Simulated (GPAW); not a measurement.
# InSe (P6_3/mmc) in GPAW: single point with TB-mBJ

Aim: the single point of InSe with TB-mBJ.

Everything below comes from runs of GPAW 26.7.0. Logs are shortened: lines on timing, memory, paths and dates and some standing lists are left out, and cuts for length are marked. The log counts tension as positive stress, the text compression.

## Step 1: The crystal as given

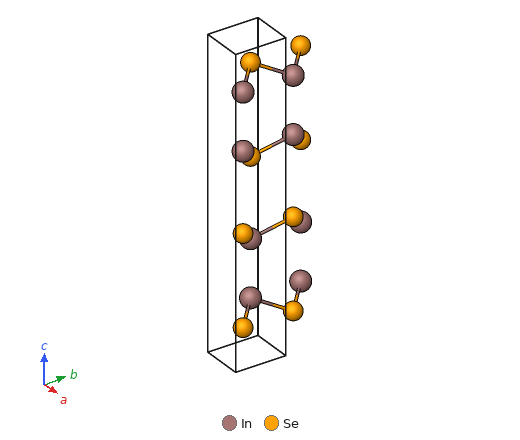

The structure, seen slightly off an axis (indium brown, selenium orange).

## Step 2: Single point, TB-mBJ

File run.py:

```python
from ase import Atoms
from ase.dft.bandgap import bandgap
from ase.io import write
from gpaw import GPAW, PW

atoms = Atoms(['In', 'In', 'In', 'In', 'Se', 'Se', 'Se', 'Se'],
              cell=[[4.05, 0.0, 0.0],
                    [-2.025, 3.5074028853, 0.0],
                    [0.0, 0.0, 16.93]],
              scaled_positions=[[0.6666666667, 0.3333333333, 0.843],
                                [0.3333333333, 0.6666666667, 0.343],
                                [0.6666666667, 0.3333333333, 0.657],
                                [0.3333333333, 0.6666666667, 0.157],
                                [0.6666666667, 0.3333333333, 0.398],
                                [0.3333333333, 0.6666666667, 0.898],
                                [0.6666666667, 0.3333333333, 0.102],
                                [0.3333333333, 0.6666666667, 0.602]],
              pbc=True)

calc = GPAW(mode=PW(600),
            xc='TB09',
            kpts={'size': (6, 6, 2), 'gamma': True},
            occupations={'name': 'fermi-dirac', 'width': 0.05},
            nbands=60,
            convergence={'density': 1e-05, 'energy': 1e-05},
            eigensolver='cg',
            maxiter=150,
            txt='gpaw.txt')
atoms.calc = calc
energy = atoms.get_potential_energy()
calc.write('gs.gpw')
write('result.traj', atoms)
print('Fermi level:', round(calc.get_fermi_level(), 4), 'eV')
print(f'Gap: {bandgap(calc)[0]:.4f} eV, direct: {bandgap(calc, direct=True)[0]:.4f} eV')
```

Potentials or basis: GPAW PAW data sets for LDA (gpaw-data 1.2.1), pw.

On the command line:

```bash
$ OMP_NUM_THREADS=1 python run.py
```

gpaw.txt:

```text
___ ___ ___ _ _ _
 |   |   |_  | | | |
 | | | | | . | | | |
 |__ |  _|___|_____|  26.7.0
 |___|_|

Input parameters:
  convergence: {density: 1e-05,
                energy: 1e-05}
  eigensolver: cg
  kpts: {gamma: True,
         size: (6, 6, 2)}
  maxiter: 150
  mode: {ecut: 600.0,
         name: pw}
  nbands: 60
  occupations: {name: fermi-dirac,
                width: 0.05}
  xc: TB09

System changes: positions, numbers, cell, pbc, initial_charges, initial_magmoms

Initialize ...

species:
  In:
    name:    Indium
    Z:       49.0
    valence: 13
    core:    36
    charge:  0.0  # [|e|]
    compensation charges:
      type: gauss
      rc: 0.36  # [Å]
      lmax: 2
    cutoffs:
      filter: 2.09  # [Å]
      core: 2.48  # [Å]
    projectors
    | kind |    occ | energy [eV] | rcut [Å] |
    |------|--------|-------------|----------|
    |   5s |  2.000 |      -8.474 |    1.185 |
    |   5p |  1.000 |      -2.700 |    1.244 |
    |   4d | 10.000 |     -18.723 |    1.148 |
    |    s |        |      18.738 |    1.185 |
    |    p |        |      24.512 |    1.244 |
    |    d |        |       8.489 |    1.148 |

    Using partial waves for In as LCAO basis

  Se:
    name:    Selenium
    Z:       34.0
    valence: 6
    core:    28
    charge:  0.0  # [|e|]
    compensation charges:
      type: gauss
      rc: 0.27  # [Å]
      lmax: 2
    cutoffs:
      filter: 1.77  # [Å]
      core: 2.67  # [Å]
    projectors
    | kind |    occ | energy [eV] | rcut [Å] |
    |------|--------|-------------|----------|
    |   4s |  2.000 |     -17.472 |    0.847 |
    |   4p |  4.000 |      -6.656 |    1.005 |
    |    s |        |       9.739 |    0.847 |
    |    p |        |      20.555 |    1.005 |
    |    d |        |       0.000 |    0.847 |

    Using partial waves for Se as LCAO basis

Reference energy: -903405.856249  # eV

Spin-paired calculation

Convergence criteria:
 Maximum [total energy] change in last 3 cyles: 1e-05 eV / valence electron
 Maximum integral of absolute [dens]ity change: 1e-05 electrons / valence electron
 Maximum integral of absolute [eigenst]ate change: 4e-08 eV^2 / valence electron
 Maximum number of scf [iter]ations: 150
 (Square brackets indicate name in SCF output, whereas a 'c' in
 the SCF output indicates the quantity has converged.)

Symmetries present (total): 12

  ( 1  1  0)  ( 1  1  0)  ( 1  0  0)  ( 1  0  0)  ( 0  1  0)  ( 0  1  0)
  ( 0 -1  0)  (-1  0  0)  ( 0  1  0)  (-1 -1  0)  ( 1  0  0)  (-1 -1  0)
  ( 0  0  1)  ( 0  0 -1)  ( 0  0  1)  ( 0  0 -1)  ( 0  0 -1)  ( 0  0  1)

  ( 0 -1  0)  ( 0 -1  0)  (-1  0  0)  (-1  0  0)  (-1 -1  0)  (-1 -1  0)
  ( 1  1  0)  (-1  0  0)  ( 1  1  0)  ( 0 -1  0)  ( 1  0  0)  ( 0  1  0)
  ( 0  0 -1)  ( 0  0  1)  ( 0  0  1)  ( 0  0 -1)  ( 0  0  1)  ( 0  0 -1)

72 k-points: 6 x 6 x 2 Monkhorst-Pack grid + [1/12,1/12,1/4]
14 k-points in the irreducible part of the Brillouin zone
       k-points in crystal coordinates                weights
   0:     0.00000000    0.00000000    0.00000000          1/72
   1:     0.00000000    0.00000000    0.50000000          1/72
   2:     0.16666667    0.00000000    0.00000000          6/72
   3:     0.16666667    0.00000000    0.50000000          6/72
   4:     0.33333333   -0.16666667    0.00000000          6/72
   5:     0.33333333   -0.16666667    0.50000000          6/72
   6:     0.33333333    0.00000000    0.00000000          6/72
   7:     0.33333333    0.00000000    0.50000000          6/72
   8:     0.33333333    0.33333333    0.00000000          2/72
   9:     0.33333333    0.33333333    0.50000000          2/72
          ...
  13:     0.50000000    0.50000000    0.50000000          3/72

Wave functions: Plane wave expansion
  Cutoff energy: 600.000 eV
  Number of coefficients (min, max): 7933, 8054
  Pulay-stress correction: 0.000000 eV/Ang^3 (de/decut=0.000000)
  Using FFTW library
  ScaLapack parameters: grid=1x1, blocksize=None
  Wavefunction extrapolation:
    Improved wavefunction reuse through dual PAW basis

Occupation numbers: Fermi-Dirac:
  width: 0.0500  # eV

Eigensolver
   CG(niter=4, rtol=3.0e-01)

Densities:
  Coarse grid: 24*24*96 grid
  Fine grid: 48*48*192 grid
  Total Charge: 0.000000

Density mixing:
  Method: separate
  Backend: msr1
  Linear mixing parameter: 0.05
  old densities: 10
  Width of damping distribution: 1.1
  Damping of long wavelength oscillations: 20

Hamiltonian:
  XC and Coulomb potentials evaluated on a 48*48*192 grid
  Using the TB09 Exchange-Correlation functional
  External potential:
    NoExternalPotential

XC parameters: TB09 with 2 nearest neighbor stencil

Number of atoms: 8
Number of atomic orbitals: 52
Number of bands in calculation: 60
Number of valence electrons: 76
Bands to converge: occupied

... initialized

Initializing position-dependent things.

Density initialized from atomic densities
Creating initial wave functions:
  52 bands from LCAO basis set
  8 bands from random numbers

        Se
            In

            In
        Se

            Se
        In

        In
            Se

Atomic positions and initial magnetic moments

Positions:
   0 In     2.025000    1.169134   14.271990    ( 0.0000,  0.0000,  0.0000)
   1 In    -0.000000    2.338269    5.806990    ( 0.0000,  0.0000,  0.0000)
   2 In     2.025000    1.169134   11.123010    ( 0.0000,  0.0000,  0.0000)
   3 In    -0.000000    2.338269    2.658010    ( 0.0000,  0.0000,  0.0000)
   4 Se     2.025000    1.169134    6.738140    ( 0.0000,  0.0000,  0.0000)
   5 Se    -0.000000    2.338269   15.203140    ( 0.0000,  0.0000,  0.0000)
   6 Se     2.025000    1.169134    1.726860    ( 0.0000,  0.0000,  0.0000)
   7 Se    -0.000000    2.338269   10.191860    ( 0.0000,  0.0000,  0.0000)

Unit cell:
           periodic     x           y           z      points  spacing
  1. axis:    yes    4.050000    0.000000    0.000000    24     0.1461
  2. axis:    yes   -2.025000    3.507403    0.000000    24     0.1461
  3. axis:    yes    0.000000    0.000000   16.930000    96     0.1764

  Lengths:   4.050000   4.050000  16.930000
  Angles:   90.000000  90.000000 120.000000

Effective grid spacing dv^(1/3) = 0.1632

iter:   1 25979.569760
iter:   2 25981.011830   +1.86  -0.91
iter:   3 25987.528186   +0.87  -0.90
iter:   4 25986.537233   -0.04  -1.22
iter:   5 25990.974239   -0.64  -1.14
iter:   6 25995.489860   -1.12  -1.23
iter:   7 26001.655035   -1.38  -1.30
iter:   8 26009.759794   -1.33  -1.43
iter:   9 26017.586093   -1.41  -1.63
iter:  10 26016.163705   -2.19  -1.96
iter:  11 26015.307806   -2.67  -2.44
iter:  12 26015.004922   -3.41  -2.70
iter:  13 26015.156808   -3.72  -2.69
iter:  14 26015.080955   -3.52  -2.89
iter:  15 26015.078110   -3.99  -3.00
iter:  16 26015.114257   -4.23  -3.31
iter:  17 26015.081115   -4.64  -3.47
iter:  18 26015.143433   -5.14  -3.70
iter:  19 26015.162060   -5.73  -3.97
iter:  20 26015.160237   -6.04  -4.04
iter:  21 26015.173362   -6.43  -4.46
iter:  22 26015.176508   -6.78  -4.58
iter:  23 26015.179830   -7.20  -4.76
iter:  24 26015.180841   -7.67c -5.14c
iter:  25 26015.179230   -8.02c -5.12c
iter:  26 26015.179124   -8.57c -5.80c
iter:  27 26015.178955c  -9.23c -5.76c

Converged after 27 iterations.

Dipole moment: (-0.000000, 0.000000, 0.000000) |e|*Ang

Energy contributions relative to reference atoms: (reference = -903405.856249)

Kinetic:       +190.300147
Potential:     -165.189155
External:        +0.000000
XC:            +25991.837100
Entropy (-ST):   -0.000237
Local:           -1.769018
SIC:             +0.000000
--------------------------
Free energy:   +26015.178837
Extrapolated:  +26015.178955

Showing only first 2 kpts
 Kpt  Band  Eigenvalues  Occupancy
  0    36      4.05139    2.00000
  0    37      5.09652    1.98745
  0    38      5.56290    0.02778
  0    39      6.11067    0.00000

  1    36      4.48839    2.00000
  1    37      4.48839    2.00000
  1    38      5.95061    0.00001
  1    39      5.95062    0.00001

Fermi level: 5.34977

Gap: 0.466 eV
Transition (v -> c):
  (s=0, k=0, n=37, [0.00, 0.00, 0.00]) -> (s=0, k=0, n=38, [0.00, 0.00, 0.00])
No difference between direct/indirect transitions
Writing to gs.gpw (mode='')
```

It took 8.7 min on 1 thread of Arm Neoverse V2, shared host; peak memory 0.53 GiB.

Results:

* Band gap on the k mesh: 0.47 eV, direct

Caveat: a model potential gives levels but no total energy; spin-orbit coupling is left out, which moves the levels of the heavy elements.
